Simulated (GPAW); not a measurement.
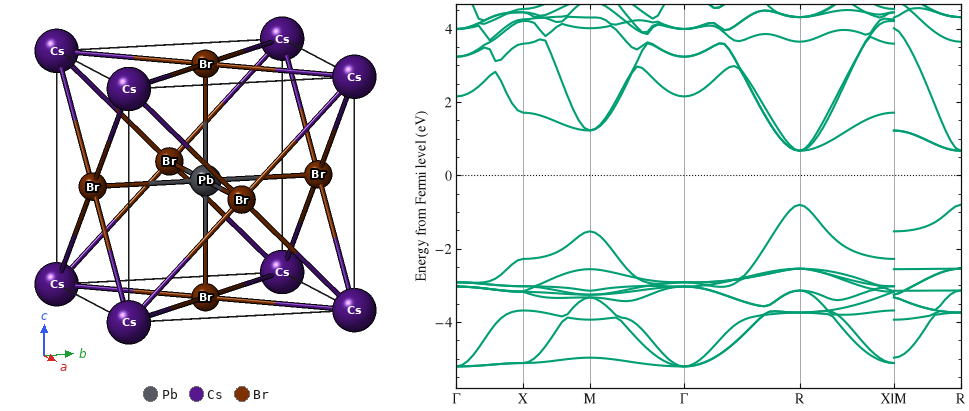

Band structure of cubic perovskite-type CsPbBr3, space group Pm-3m, 5 atoms in the cell (cubic a = 5.870 Å), beside the structure. Method: PBE, GPAW PAW data sets (gpaw-data 1.2.1), no spin polarisation, no spin-orbit coupling, 5×5×5 k mesh, 600 eV cutoff, Fermi-Dirac smearing of 0.05 eV (GPAW). Energies are counted from the Fermi level.

The material is gapped. The gap along this path is 1.48 eV and direct: both edges lie at R. The top valence level at R is a single band, not degenerate (spin aside). The top valence band spans 2.1 eV and the lowest conduction band 2.3 eV. The direct gaps are 2.75 eV at M, 5.07 eV at Γ and 1.48 eV at R.

Spin-orbit coupling is left out, which matters for Pb and Br. CsPbBr3 is cubic only at high temperature; at room temperature it is distorted.
